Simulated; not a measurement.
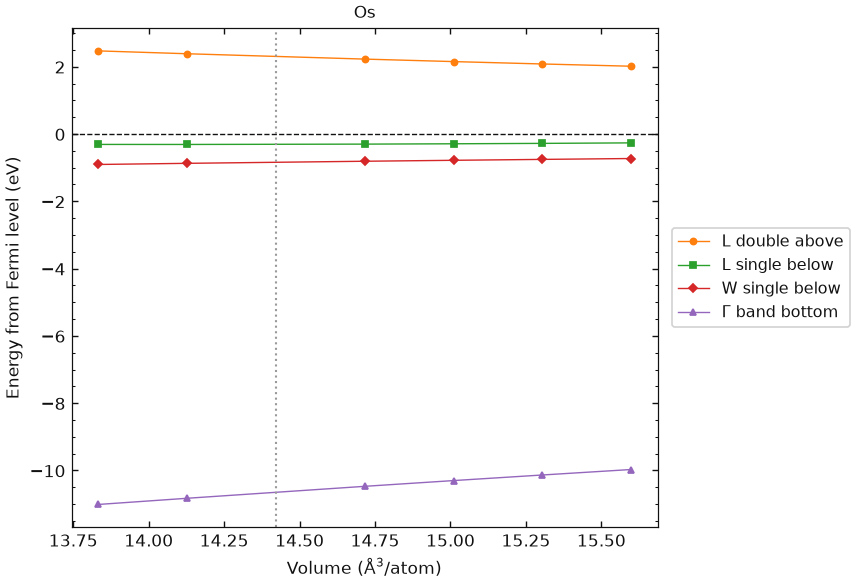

Levels at named k points against volume, from the Fermi level of each run. Each is named by its point, its degeneracy (spin aside) and its side of the Fermi level at the middle volume, where it is the nearest level on that side; the band bottom is the lowest valence level above the core-like shells. One run is left out (dotted line).

System: fcc Os, space group Fm-3m, 1 atom in the primitive cell. The cell is scaled at fixed shape and fractional positions; at the middle volume, cubic a = 3.890 Å. PBE, built-in PAW, no spin polarisation, no spin-orbit coupling, 12×12×12 k mesh, 420 eV cutoff, Fermi-Dirac smearing of 0.05 eV.

| volume | L double above (eV) | L single below (eV) | W single below (eV) | Γ band bottom (eV) |
| --- | --- | --- | --- | --- |
| 13.83 Å³/atom | 2.47 | −0.31 | −0.91 | −11.01 |
| 14.13 Å³/atom | 2.39 | −0.31 | −0.87 | −10.83 |
| 14.72 Å³/atom | 2.23 | −0.30 | −0.81 | −10.47 |
| 15.01 Å³/atom | 2.15 | −0.29 | −0.78 | −10.30 |
| 15.30 Å³/atom | 2.08 | −0.28 | −0.75 | −10.13 |
| 15.60 Å³/atom | 2.02 | −0.26 | −0.73 | −9.97 |

Question: Estimate the levels at 14.42 Å³/atom.

Answer: Fits against the logarithm of the volume give +2.31 eV for L double above, −0.30 eV for L single below, −0.84 eV for W single below and −10.65 eV for Γ band bottom. The run gives +2.30, −0.31, −0.84 and −10.65 eV; the largest miss is under 0.01 eV.

Question: How does the occupied bandwidth scale with volume?

Answer: The Fermi level lies 11.01 eV above the band bottom at the smallest volume and 9.97 eV at the largest, a power law of about V^−0.83.

Spin-orbit coupling is left out, which matters for Os. This isn't the form of Os at room conditions, which is hcp. The Fermi level is that of this mesh and smearing. The pressure runs from 15 to −27 GPa along the series.

Cost: 7 timed runs behind this (PBE single point) needed 0.89 to 1.4 s of wall time each (median 0.94 s), on one thread of Intel Xeon at 2.3 GHz. Launch command: `dft run input.yaml --threads 1 --pin off --max-ram 3584MiB --backend cpu --events-out ev --progress --plain --runs-dir out`. The hosts were shared, so the times are rough. The program was a development build.
